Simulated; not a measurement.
System: CdI2-type SnS2, space group P-3m1 (No. 164), 3 atoms in the cell, relaxed with r2SCAN+rVV10; a = 3.661 Å, c = 5.962 Å (hexagonal axes). Starting point: PBE, built-in PAW set, no spin polarisation, no spin-orbit coupling, 6×6×4 k mesh, 420 eV cutoff, fixed occupations. Many-body step: G0W0 with empty bands 206, screening cutoff 120 eV and frequency treatment contour deformation.

In PBE the smallest gap over these k points is 1.50 eV, with direct gaps of 1.92 eV at (0.00, −0.50, 0.25), 1.94 eV at Γ and 1.98 eV at M.

Question: What does G0W0 give?

Answer: Over the k points that were corrected, the smallest gap goes from 1.50 eV in PBE (Γ to (0.00, −0.50, 0.25)) to 2.35 eV in G0W0 (Γ to (0.00, −0.50, 0.25)), a change of +0.85 eV (+57 %). Counted from the valence top, the lowest empty level moves by +0.85 eV at (0.00, −0.50, 0.25), +0.86 eV at Γ and +0.84 eV at M; over the 21 points that were corrected the shifts run from +0.84 to +1.02 eV: a spread of 0.18 eV on a mean of 0.92 eV, so one scissor shift describes this level only roughly. Only two empty levels a point were corrected, so a higher one could drop under them. The top filled level also moves against the valence top, by +0.08 eV at A. The quasiparticle weight (renormalisation factor) lies between 0.71 and 0.78 for the top filled and first empty levels.

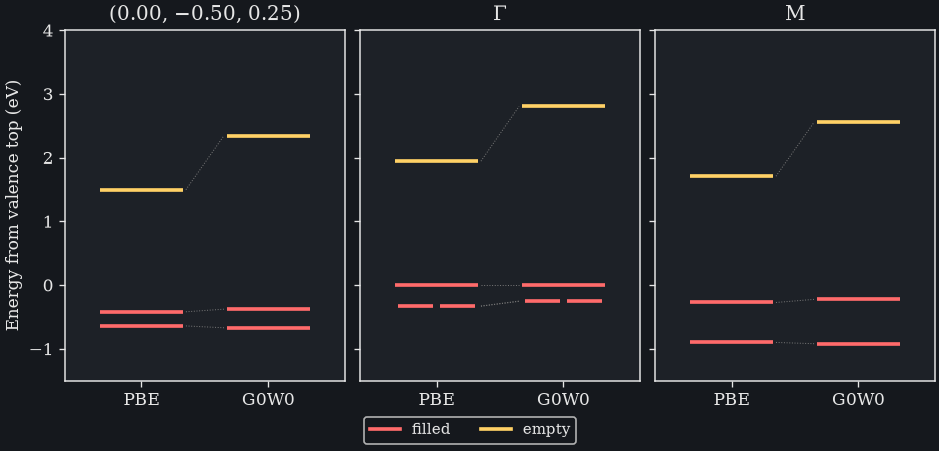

Levels at (0.00, −0.50, 0.25), Γ and M in PBE and in G0W0, each set counted from its own valence top. Degenerate partners of corrected states are drawn at the same energy at named points, and can be missing at the others.

```csv
k point,PBE direct gap (eV),G0W0 direct gap (eV)
"(0.00, −0.50, 0.25)",1.92,2.72
Γ,1.94,2.80
M,1.98,2.78
```

Spin-orbit coupling is left out, which matters for Sn. The k mesh is thin for GW. Bands, cutoffs and mesh are finite, so these values aren't at the basis limit.

Time and hardware: the run behind this (3 atoms in its input) took 16 s on one NVIDIA H100 GPU, with 4 threads of AMD EPYC 7R13 (Zen 3). The host was shared, and the program was a development build.
